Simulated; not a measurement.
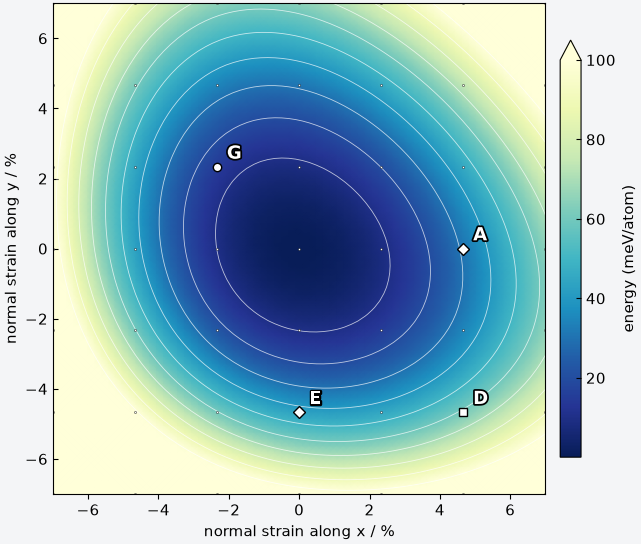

KTaO₃ (Pm-3m, No. 221; 5 atoms in the cell). The energy is mapped over two homogeneous strains (x, y and z along the cube axes). Coordinates scanned: (1) normal strain along x; (2) normal strain along y. Nothing is relaxed (symmetry fixes all fractional coordinates). Grid: 7 × 7 points; 28 points were computed and 21 follow by symmetry. Points are written as (first, second). Energies: meV/atom, counted from the lowest grid point. The calculation used DFT PBE, scalar-relativistic, plane waves, PAW. Settings: cutoff 520 eV, k-mesh 8×8×8, gaussian smearing 0.05 eV, no spin polarisation.

The picture shows a smooth colour map with a few white contour lines, dots at the grid points, one colour for all values above the top of the scale, lettered points. Between grid points the surface is interpolated.

Is D the lowest point of the computed grid?

Answer. No. D lies 62 meV/atom above the lowest grid point, which is at (0.00 %, 0.00 %).

What kind of point is each of A, D, E: minimum, saddle, maximum or slope?

Answer. A: on a slope; D: on a slope; E: on a slope. (In these two coordinates alone; a stationary point may lie a little off the grid point.)

Cost: the run behind this (5 atoms in its input) took 4.8 min of wall time on one thread of Arm Neoverse V2. The command was `dft run input.yaml --threads 1 --pin off --max-ram 2048MiB --backend cpu --events-out ev --progress --plain --runs-dir out`. The host was shared with other jobs. The program was a development build.
